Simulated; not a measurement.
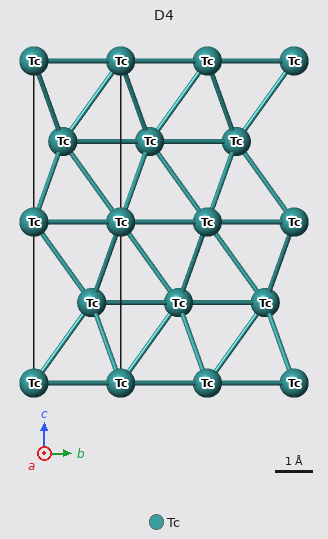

Crystalline Tc (set up in P6_3/mmc), relaxed (cell and atoms) with several dispersion corrections. The picture shows the result with D4. The picture is a ball-and-stick view of the cell of the calculation, repeated 1 × 3 × 1 with one cell outlined, seen along the a axis.

Computed with an electronic-structure code: PBEsol, built-in PAW. (plane-wave cutoff 500 eV; k-point mesh 11 × 11 × 3; occupations fermi-dirac; smearing width 0.05 eV; no spin polarisation; cell and atoms relaxed; force threshold 0.01 eV/Å)

```json
{"dispersion correction": "D4", "volume (Å³/atom)": "13.857", "a (Å)": "2.710", "c (Å)": "8.717"}
{"dispersion correction": "none", "volume (Å³/atom)": "14.013", "a (Å)": "2.720", "c (Å)": "8.748"}
{"dispersion correction": "D3(BJ)", "volume (Å³/atom)": "13.710", "a (Å)": "2.700", "c (Å)": "8.686"}
{"dispersion correction": "D3(BJ)-ATM", "volume (Å³/atom)": "?", "a (Å)": "?", "c (Å)": "?"}
```

Question: Estimate the missing row from the others, and compare with the calculation.

Answer: With D3(BJ)-ATM the volume falls between D3(BJ) (13.710) and D4 (13.857). The calculation gives 13.781 Å³/atom (a = 2.705 Å, c = 8.701 Å). In order of volume: D3(BJ) < D3(BJ)-ATM < D4 < none; the spread is 2.2 %.

Each member starts from this one structure; whether another phase lies lower wasn't checked.

Cost: 4 timed runs behind this (inputs of 4 atoms) took 13 to 16 s of wall time each, on 2 threads of Arm Neoverse V2. For example: PBEsol cell relaxation, 13 s; PBEsol+D3(BJ) cell relaxation, 15 s; PBEsol+D4 cell relaxation, 16 s. This isn't a like-for-like benchmark. The hosts were shared with other jobs. The program was a development build.
